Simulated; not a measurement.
# Run report: LaP, single-point calculation (part 2 of 2)

Continued. System: LaP (Fm-3m, 2 atoms in the cell). Method: DFT, HSE06 with spin-orbit coupling, plane waves, PAW; cutoff 420 eV, 4×4×4 k-mesh, Fermi–Dirac smearing of 0.02 eV. The structure derives from an entry of the Crystallography Open Database. The geometry comes from this level: r2SCAN.

Geometry of the input (Å; fractional positions):
```
0.0000  3.0374  3.0374
3.0374  0.0000  3.0374
3.0374  3.0374  0.0000
La 0.0000  0.0000  0.0000
P  0.5000  0.5000  0.5000
```

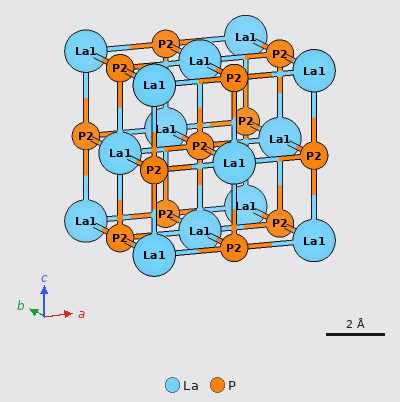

Fig. 1: The input geometry (ball-and-stick view of the cell 4 times as large as that of the calculation, set on its symmetry axes, seen slightly off an axis; atoms are numbered from 1 in the order of the input).

Log, continued
```
SCF iter   1: F=—  HF=-7012.624427 eV  |F-HF|=—  |Δ(HF+E_count)|=         —  Δρ=6.82e-3  dr2=6.91e-2  dr2_m=0.00e0 (ungated)  ethr=1.02e-4  |M|=0.00e0 ∫|m|=0.00e0 μB  |m|>n=0.0e0 m-floor=0.0e0 τ_xc=0.0e0  β_m=0.30  ⟨swp⟩=10.8  Hψ=1326  notcnv=0
eigensolver tolerance schedule calibrated: the retry pair's looser diagonalisation under-reported the residual by θ = 0.74 (0.25/decade); ethr = c·dr2/N_el runs at the constant in force after the calibration composes with the one it found (an armed cap, an earlier calibration), c = 1.6e-2
preconditioner: auto → none  [insulator: Δε(μ)=0.094 eV  Ē_g=12.064 eV  σ=0.020 eV  W_gap=0.82  n_scr=14 (ndim 8)  ℏωp=17.2 eV  f_vac=0.000  D(μ)=0.61/eV (n_scr^D=0)]
SCF iter   2: F=—  HF=-7012.617634 eV  |F-HF|=—  |Δ(HF+E_count)|=   6.79e-3  Δρ=3.00e-3  dr2=1.10e-2  dr2_m=0.00e0 (ungated)  ethr=6.43e-5  |M|=0.00e0 ∫|m|=0.00e0 μB  |m|>n=0.0e0 m-floor=0.0e0 τ_xc=0.0e0  β_m=0.39  ⟨swp⟩=6.1  Hψ=742  notcnv=0  defer=12
SCF iter   3: F=—  HF=-7012.615081 eV  |F-HF|=—  |Δ(HF+E_count)|=   2.55e-3  Δρ=1.25e-3  dr2=1.15e-3  dr2_m=0.00e0 (ungated)  ethr=9.07e-6  |M|=0.00e0 ∫|m|=0.00e0 μB  |m|>n=0.0e0 m-floor=0.0e0 τ_xc=0.0e0  β_m=0.47  ⟨swp⟩=5.6  Hψ=754  notcnv=0  defer=32
SCF iter   4: F=—  HF=-7012.615626 eV  |F-HF|=—  |Δ(HF+E_count)|=   5.45e-4  Δρ=6.89e-4  dr2=3.90e-4  dr2_m=0.00e0 (ungated)  ethr=6.99e-7  |M|=0.00e0 ∫|m|=0.00e0 μB  |m|>n=0.0e0 m-floor=0.0e0 τ_xc=0.0e0  β_m=0.60  ⟨swp⟩=5.6  Hψ=744  notcnv=0  defer=22
SCF iter   5: F=—  HF=-7012.615841 eV  |F-HF|=—  |Δ(HF+E_count)|=   2.16e-4  Δρ=1.66e-4  dr2=2.12e-5  dr2_m=0.00e0 (ungated)  ethr=2.41e-7  |M|=0.00e0 ∫|m|=0.00e0 μB  |m|>n=0.0e0 m-floor=0.0e0 τ_xc=0.0e0  β_m=0.69  ⟨swp⟩=6.0  Hψ=804  notcnv=0  defer=26
SCF iter   6: F=-7012.615856 eV  HF=-7012.615856 eV  |F-HF|=1.66e-8  |Δ(HF+E_count)|=   1.51e-5  Δρ=1.81e-5  dr2=3.22e-7  dr2_m=0.00e0 (ungated)  ethr=1.29e-8  |M|=0.00e0 ∫|m|=0.00e0 μB  |m|>n=0.0e0 m-floor=0.0e0 τ_xc=0.0e0  ⟨swp⟩=6.1  Hψ=802  notcnv=0  defer=22
SCF 2 stopped early in 6 iterations: F = -7012.615856 eV  dr2 = 3.22e-7
  greatest PAW one-centre occupation: 0.976 electrons in one spin orbital (limit 2), on the La atom at site 0 (counted from 0), in its partial waves of l = 0
hybrid outer 1: dexx = +1.959e-2 eV, tail = 2.76e-5 eV
Projection manifold: j_resolved (fully-relativistic pseudo-atomic orbitals)
Exchange kernel: α = 0.2500, screened, ω = 0.2079 Å⁻¹, Wigner–Seitz truncation, v(0) = 1035.2123 eV·Å³, q-mesh 4×4×4, nearest image of the exchange supercell L = 17.18 Å, pair-density grid 18×18×18, without the augmentation charges, whose exchange is taken in its separable form by FFT convolution over the k-point mesh (sized by the pseudopotential files, 24×24×24 at the most), smooth part of the exact exchange by density-matrix convolution
Frozen-core exchange: fock
SCF iter   1: F=—  HF=-7012.615414 eV  |F-HF|=—  |Δ(HF+E_count)|=         —  Δρ=4.66e-5  dr2=2.22e-6  dr2_m=0.00e0 (ungated)  ethr=8.63e-7  |M|=0.00e0 ∫|m|=0.00e0 μB  |m|>n=0.0e0 m-floor=0.0e0 τ_xc=0.0e0  β_m=0.30  ⟨swp⟩=8.1  Hψ=720  notcnv=0
preconditioner: auto → none  [insulator: Δε(μ)=0.109 eV  Ē_g=11.793 eV  σ=0.020 eV  W_gap=0.87  n_scr=14 (ndim 8)  ℏωp=17.2 eV  f_vac=0.000  D(μ)=0.44/eV (n_scr^D=0)]
SCF iter   2: F=—  HF=-7012.615415 eV  |F-HF|=—  |Δ(HF+E_count)|=   1.15e-6  Δρ=3.70e-5  dr2=1.13e-6  dr2_m=0.00e0 (ungated)  ethr=1.34e-8  |M|=0.00e0 ∫|m|=0.00e0 μB  |m|>n=0.0e0 m-floor=0.0e0 τ_xc=0.0e0  β_m=0.58  ⟨swp⟩=5.6  Hψ=566  notcnv=0  defer=6
SCF iter   3: F=—  HF=-7012.615415 eV  |F-HF|=—  |Δ(HF+E_count)|=   4.86e-7  Δρ=3.32e-5  dr2=1.54e-6  dr2_m=0.00e0 (ungated)  ethr=7.04e-9  |M|=0.00e0 ∫|m|=0.00e0 μB  |m|>n=0.0e0 m-floor=0.0e0 τ_xc=0.0e0  β_m=0.57  ⟨swp⟩=5.4  Hψ=624  notcnv=0  defer=10
iter 4 solved again at ethr=2.65e-10 eV; its pass at ethr=7.04e-9 eV (dr2=4.24e-8 eV) is discarded
SCF iter   4: F=-7012.615415 eV  HF=-7012.615415 eV  |F-HF|=2.04e-8  |Δ(HF+E_count)|=   6.18e-7  Δρ=7.08e-6  dr2=4.02e-8  dr2_m=0.00e0 (ungated)  ethr=2.65e-10  |M|=0.00e0 ∫|m|=0.00e0 μB  |m|>n=0.0e0 m-floor=0.0e0 τ_xc=0.0e0  ⟨swp⟩=5.1  Hψ=1074  notcnv=0  defer=10
eigensolver tolerance schedule: the retry pair's looser diagonalisation over-reported the residual by 0.13 of it (diagonalisation noise at 0.14 of the residual, at the tolerance the schedule requests for it); recorded, not acted on — ethr = c·dr2/N_el stays at c = 1.0e-1
SCF 3 converged in 4 iterations: F = -7012.615415 eV  dr2 = 4.02e-8
hybrid outer 2: dexx = +1.390e-6 eV, tail = 9.25e-8 eV, Δε = 3.43e-3 eV (about 2.15e-4 eV left of the loop's levels)
NSCF: frozen V_eff on 6 k-points
hybrid SCF converged: 2 outer / 10 inner (+12 warm-up), last move |dexx| = 1.39e-6 eV, tail = 9.25e-8 eV
Magnetization: |M| = 0.0000 μB,  M = (+0.0000, +0.0000, +0.0000) μB
Absolute magnetization: 0.0000 μB (∫|m|)
  site 0: m = (+0.0000, +0.0000, +0.0000) μB, |m| = 0.0000 μB  (R = 1.25 Å)
  site 1: m = (+0.0000, +0.0000, +0.0000) μB, |m| = 0.0000 μB  (R = 1.25 Å)
Free energy (F): -7012.615415 eV
Frozen-core exchange: fock
Harris-Foulkes:  -7012.615415 eV  (|F-HF|=2.04e-8)
Internal energy: -7012.614730 eV  (E = F + TS)
E sigma→0 (E₀):  -7012.615072 eV
Entropy (-TS):   -0.000684 eV (-0.342 meV/atom)
Fermi energy:    8.742080 eV
--- Per-component energies (eV) ---
  E_band       = -64.055051
  E_kinetic    = 260.397481
  E_local      = -397.623550  (includes V_loc(G=0)·N_el)
  E_nonlocal   = 127.549924
  E_hartree    = 122.295815
  E_xc         = -163.077594
  E_vxc        = -167.983643  (∫ρ·V_xc dr)
  E_exx        = -29.839027  (= α·E_x^exact, valence–valence)
  E_paw        = -5996.662232  (= ΣΔE_a)
  E_vpaw       = -71.308472  (= ΣTr[D̂ρ^β])
  E_aug_tail   = 0.000003  (compensation charges beyond the density's cutoff)
  E_ewald      = -935.415659
  E_core_change = -0.239891  (= ΣΔE_core)
  E_smearing   = -0.000684  (= −TS)
  E_closure    = -0.000000  (closes the sum)
  Σ components = -7012.615415   (vs F -7012.615415, Δ=-9.09e-13)
--- Band table (eV; the first three rows and the last of 8) ---
  k-point 0: bands = ["-25.9487", "-25.9487", "-10.1307", "-10.1307", "-7.5740", "-7.5740", "-7.5740", "-7.5740", "-1.8068", "-1.8068", "8.5504", "8.5504", "8.6909", "8.6909", "8.6909", "8.6909", "10.7810", "10.7810", "10.7810", "10.7810", "10.8697", "10.8697", "11.6031", "11.6031"]
  k-point 1: bands = ["-25.9248", "-25.9248", "-10.2380", "-10.2380", "-7.8701", "-7.8701", "-7.5980", "-7.5980", "-1.0300", "-1.0300", "6.5167", "6.5167", "7.3142", "7.3142", "7.3424", "7.3424", "11.2421", "11.2421", "11.7519", "11.7519", "11.7678", "11.7678", "13.2462", "13.2462"]
  k-point 2: bands = ["-25.9006", "-25.9006", "-10.3538", "-10.3538", "-8.1063", "-8.1063", "-7.6216", "-7.6216", "-0.1804", "-0.1804", "5.0217", "5.0217", "6.5648", "6.5648", "6.5727", "6.5727", "12.4152", "12.4152", "13.2768", "13.2768", "13.2852", "13.2852", "13.7461", "13.7461"]
  k-point 7: bands = ["-25.8854", "-25.8854", "-10.3692", "-10.3692", "-7.9752", "-7.9752", "-7.9057", "-7.9057", "-0.9240", "-0.9240", "6.5661", "6.5661", "7.1072", "7.1072", "7.3296", "7.3296", "11.7007", "11.7007", "11.7276", "11.7276", "13.5627", "13.5627", "13.5793", "13.5793"]
```

File rho_z.tsv
```
# z_ang	rho[e/angstrom^3]	m_x[e/angstrom^3]	m_y[e/angstrom^3]	m_z[e/angstrom^3]	m_norm[e/angstrom^3]
# format = dft-planar-average/11
# lattice	0.000000000	3.037438756	3.037438756
# lattice	3.037438756	0.000000000	3.037438756
# lattice	3.037438756	3.037438756	0.000000000
# sites	2
# site	57	0.000000000	0.000000000	0.000000000
# site	15	3.037438756	3.037438756	3.037438756
0.000000	3.891803e-1	0.000000e0	0.000000e0	0.000000e0	0.000000e0
0.143186	3.871136e-1	0.000000e0	0.000000e0	0.000000e0	0.000000e0
0.286372	3.808428e-1	0.000000e0	0.000000e0	0.000000e0	0.000000e0
0.429559	3.696680e-1	0.000000e0	0.000000e0	0.000000e0	0.000000e0
0.572745	3.519811e-1	0.000000e0	0.000000e0	0.000000e0	0.000000e0
0.715931	3.268798e-1	0.000000e0	0.000000e0	0.000000e0	0.000000e0
0.859117	2.967398e-1	0.000000e0	0.000000e0	0.000000e0	0.000000e0
1.002304	2.675289e-1	0.000000e0	0.000000e0	0.000000e0	0.000000e0
1.145490	2.455350e-1	0.000000e0	0.000000e0	0.000000e0	0.000000e0
1.288676	2.332940e-1	0.000000e0	0.000000e0	0.000000e0	0.000000e0
1.431862	2.284833e-1	0.000000e0	0.000000e0	0.000000e0	0.000000e0
1.575049	2.265107e-1	0.000000e0	0.000000e0	0.000000e0	0.000000e0
1.718235	2.241750e-1	0.000000e0	0.000000e0	0.000000e0	0.000000e0
1.861421	2.211604e-1	0.000000e0	0.000000e0	0.000000e0	0.000000e0
2.004607	2.187120e-1	0.000000e0	0.000000e0	0.000000e0	0.000000e0
2.147794	2.178076e-1	0.000000e0	0.000000e0	0.000000e0	0.000000e0
2.290980	2.187120e-1	0.000000e0	0.000000e0	0.000000e0	0.000000e0
2.434166	2.211604e-1	0.000000e0	0.000000e0	0.000000e0	0.000000e0
2.577352	2.241750e-1	0.000000e0	0.000000e0	0.000000e0	0.000000e0
2.720538	2.265107e-1	0.000000e0	0.000000e0	0.000000e0	0.000000e0
2.863725	2.284833e-1	0.000000e0	0.000000e0	0.000000e0	0.000000e0
3.006911	2.332940e-1	0.000000e0	0.000000e0	0.000000e0	0.000000e0
3.150097	2.455350e-1	0.000000e0	0.000000e0	0.000000e0	0.000000e0
3.293283	2.675289e-1	0.000000e0	0.000000e0	0.000000e0	0.000000e0
3.436470	2.967398e-1	0.000000e0	0.000000e0	0.000000e0	0.000000e0
3.579656	3.268798e-1	0.000000e0	0.000000e0	0.000000e0	0.000000e0
3.722842	3.519811e-1	0.000000e0	0.000000e0	0.000000e0	0.000000e0
3.866028	3.696680e-1	0.000000e0	0.000000e0	0.000000e0	0.000000e0
4.009215	3.808428e-1	0.000000e0	0.000000e0	0.000000e0	0.000000e0
4.152401	3.871136e-1	0.000000e0	0.000000e0	0.000000e0	0.000000e0
```

Results in brief

```tsv
quantity	value
outcome	converged
space group (tolerance 0.01 Å)	Fm-3m (225)
electrons treated	16
free energy	−7012.6154 eV
Fermi energy	8.742 eV
band gap	0.11 eV
net moment of the cell	0.00 μB
integrated absolute moment	0.00 μB
hardware	2 threads of Arm Neoverse V1, 24 GiB of memory available, shared host
wall time	2.2 min (CPU time 4.3 min)
peak memory	1.4 GiB
```
